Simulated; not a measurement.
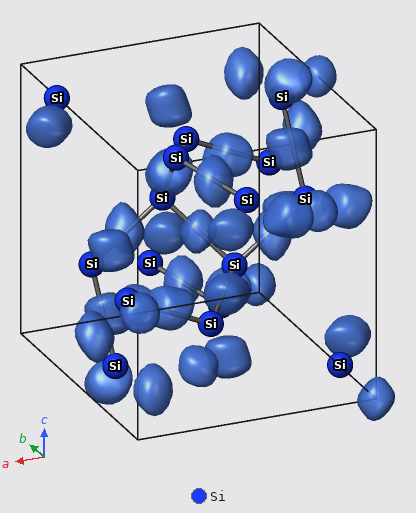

Figure. Si. Isosurface of the electron localisation function at 0.85 (blue), seen at an oblique angle. Only the valence region is drawn (cores and ρ < 0.01 e/Å³ removed). Sticks mark near contacts.

Space group Ibca; not relaxed (largest force 0.6 eV/Å); computed pressure about −4 GPa in this cell; PAW files of the earlier set (soft_1).

These are results of an electronic-structure code, DFT PBE, scalar-relativistic, plane waves, PAW, not measurements.

Question: Identify the bonds, lone pairs and shells in this picture.

Answer: At this value the surface marks out 32 regions between bonded Si–Si atoms, counted in one cell of 16 atoms. Regions shared between cells count once.

Values along some short contacts:
Si–Si (2.34 Å): the ELF peaks at about 0.95 between the atoms. Si–Si (2.39 Å): the ELF peaks at about 0.95 between the atoms.

Question: Does the calculation give a band gap?

Answer: It is metallic or semimetallic at this level of theory: no gap opens.

Time and hardware: the PBE single point behind this (8 atoms in its input) took 13 s (wall time) on 4 threads of Intel Xeon Platinum 8488C (Sapphire Rapids), with a peak memory of 0.81 GiB. The host was shared with other jobs. The program was a development build.
